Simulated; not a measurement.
Input

```
crystal:
  lattice:
    - [-3.1713456453, 0.0, 0.0]
    - [0.0, 3.1713456453, 3.1713456453]
    - [0.0, 3.1713456453, -3.1713456453]
  atoms:
    - { symbol: Ti, position: [1.0, 0.5, 0.5] }
    - { symbol: Ti, position: [1.0, 0.0, 0.0] }
    - { symbol: Al, position: [0.5, 0.5, 0.0] }
    - { symbol: Al, position: [0.5, 0.0, 0.5] }
basis:
  ecutwfc: 500
kpoints:
  mp_grid: { grid: [20, 14, 14] }
hamiltonian:
  xc: r2scan
scf:
  occupations: { method: gaussian, width: 0.15 }
output:
  forces: true
  stress: true
  eigenvalues: true
  write_density: true
  write_potential: true
  elf: true
  volumetric_format: npy
```

Command:

```sh
dft run input.yaml --threads 2 --pin off --max-ram 5120MiB --backend cpu --events-out ev --progress --plain --runs-dir out
```

Space group Pm-3m; a cell that goes back to a database of computed crystals (as listed there, or changed since), not necessarily the ambient phase; computed without spin polarisation.

Computed with DFT r2SCAN, scalar-relativistic, plane waves, PAW.

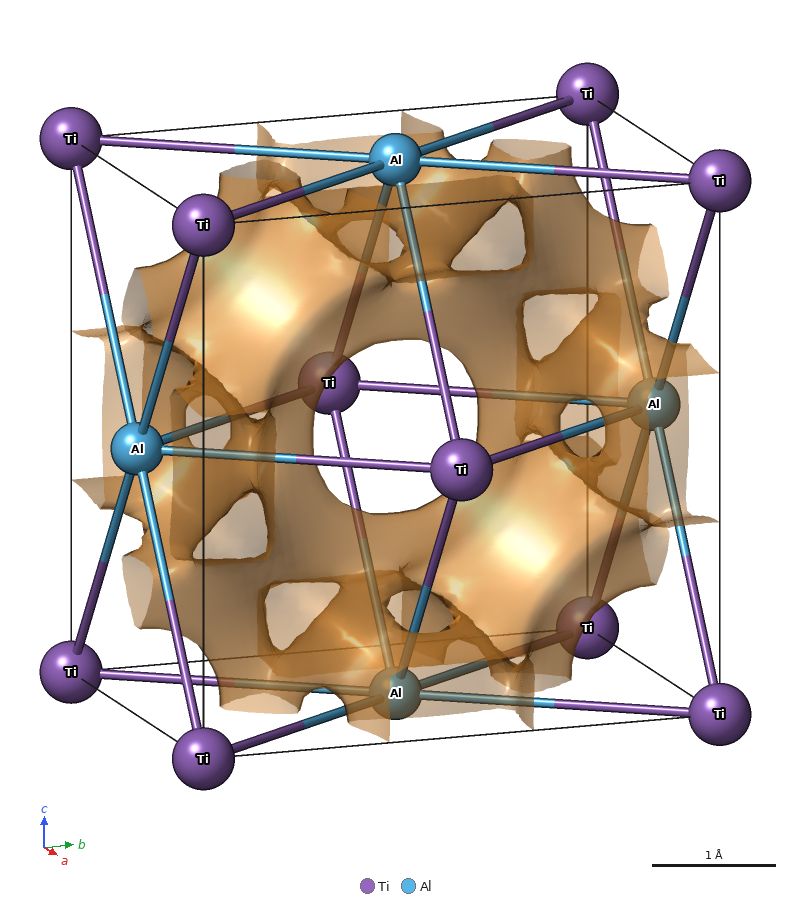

TiAl. Isosurface of the ELF at 0.55 (orange), seen slightly off an axis. Core shells and regions of very low density are left out. Sticks mark near contacts.

What do the ELF domains correspond to?

Answer. The ELF exceeds this value in one network that runs through the whole crystal, counted in one cell of 4 atoms. Any copies at cell faces, edges or corners count once. Profiles from the grid: Ti–Al (2.75 Å): the ELF is about 0.25 at the midpoint: no shared electron pair shows on this line.

Does the calculation give a band gap?

Answer. It is gapless in this calculation (a metal or semimetal).

The r2SCAN single point behind this (4 atoms in its input) took 96 s of wall time on 2 threads of Intel Xeon at 2.5 GHz (Skylake/Cascade Lake), with a peak memory of 0.86 GiB. The host was shared, and the program was a development build.
